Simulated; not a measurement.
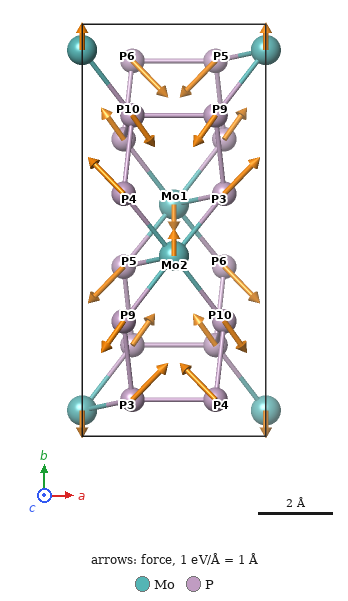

Starting geometry of crystalline MoP₄ (built on the database_15 type) (coarse preliminary run) with the computed forces as orange arrows. The picture is a ball-and-stick view of the conventional cell (2 times the calculation's cell), seen along the c axis. Lengths and directions refer to the drawn axes.

Case: structure reported for this formula (C2/c, No. 15).

Computed with an electronic-structure code, DFT PBE, scalar-relativistic, plane waves, PAW. Settings: plane-wave cutoff 420 eV; k-point mesh 4 × 4 × 4; occupations gaussian; smearing width 0.1 eV; no spin polarisation; cell and atoms relaxed; force threshold 0.04 eV/Å; at most 70 steps.

What follows when this structure is relaxed?

It isn't relaxed: the largest force vector, on P atoms, is 1.45 eV/Å. The atoms end up moving mostly along the starting forces (cosine between the two patterns 0.86). The energy falls by 0.292 eV per cell of the calculation in 3 accepted moves (4 points after the start). The largest force component goes from 1 to 0.025 eV/Å. Pressure: 3.64 GPa at the start and 0.10 GPa at the end. The SCF was repeated once at an unchanged geometry on a basis and grid sized afresh for the cell, which shifted the energy by 0.6 meV per cell of the calculation at most. The largest moves relative to the cell, 0.072 Å, are those of P atoms. By element the largest moves are P 0.072 Å, Mo 0.037 Å. The drawn cell changes as follows: a 5.313 → 5.340 Å (+0.5 %), b 11.139 → 11.207 Å (+0.6 %), c 5.820 → 5.864 Å (+0.8 %), β 110.6° → 110.8°; the volume changes by +1.8 %. Among the contacts that change: Mo–P 2.393 → 2.453 Å, Mo–P 2.419 → 2.475 Å, P–P 2.299 → 2.247 Å, Mo–P 2.356 → 2.398 Å. Among the angles between lasting bonds that change: P–Mo–P 166.2° → 161.6°, Mo–P–Mo 85.0° → 82.6°, P–Mo–P 95.0° → 97.4°. The space group stays C2/c (No. 15).

The PBE cell relaxation behind this (10 atoms in its input) took 30 s on one thread of Intel Xeon 6975P-C (Granite Rapids), with a peak memory of 0.55 GiB. Launch command: `dft run input.yaml --threads 1 --pin off --max-ram 2560MiB --backend cpu --events-out ev --progress --plain --runs-dir out`. The host was shared, and the program was a development build.
